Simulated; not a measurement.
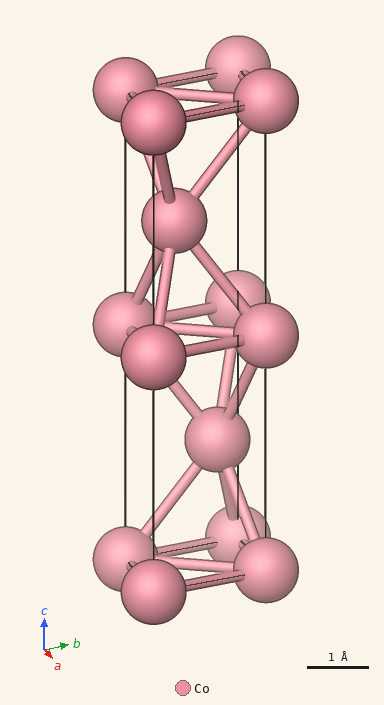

Drawn in the ball-and-stick manner and seen slightly off an axis. Thin lines show the unit cell, with boundary atoms drawn in all their periodic places. Cell: a = 2.46 Å, b = 2.46 Å, c = 7.96 Å, α = 90.00°, β = 90.00°, γ = 120.00°.

Starting structure: a structure listed in the Materials Project. The cell was then strained or its atoms displaced on purpose. A calculation with the program used it as input.

**In words:**

The element is cobalt. Strictly the space group is P2_1/m (No. 11, within 0.01 Å). It is a distorted form of a primitive hexagonal structure, space group P6_3/mmc (No. 194) within 0.45 Å: double hexagonal close-packed (α-La type). The cell holds four atoms. The neighbours of Co are twelve Co at about 2.4 to 2.5 Å. The bonds build a three-dimensional framework.

All computed values are from DFT PBEsol, scalar-relativistic, plane waves, PAW. Settings: E_cut = 420 eV, k-mesh 24×24×6, Gaussian smearing of 0.15 eV, collinear spins.

**Which atoms carry magnetic moments in this run, and how do they order?**

The state reached is ferromagnetic. Sizes: Co 1.7 μB; net moment 6.4 μB in the run's cell of 4 atoms.

**Does it come out as a metal, or with a gap?**

No gap: in this calculation bands cross the Fermi level.

**Does this geometry sit at a stationary point of the energy?**

No. The largest force is 0.51 eV/Å, on Co. The pressure is 0.9 GPa. The stress isn't hydrostatic: its largest component is 3.0 GPa in size.

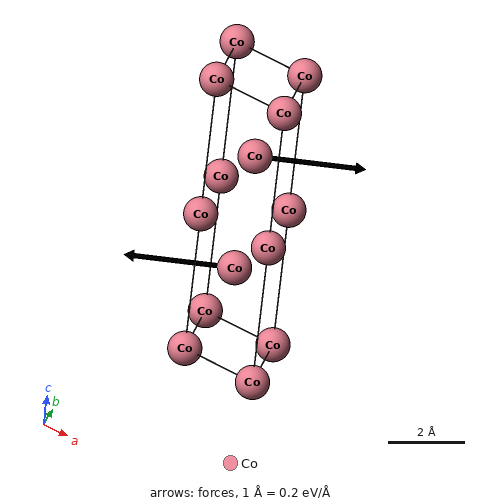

The forces as arrows. The run's cell of 4 atoms is drawn.

The PBEsol single point behind this (4 atoms in its input) needed 68 s of wall time on 2 threads of AMD EPYC 9R45 (Zen 5), with a peak memory of 2.9 GiB. Command: `dft run input.yaml --threads 2 --pin off --max-ram 5120MiB --backend cpu --events-out ev --progress --plain --runs-dir out`. The host was shared, so the time is rough. The program was a development build.
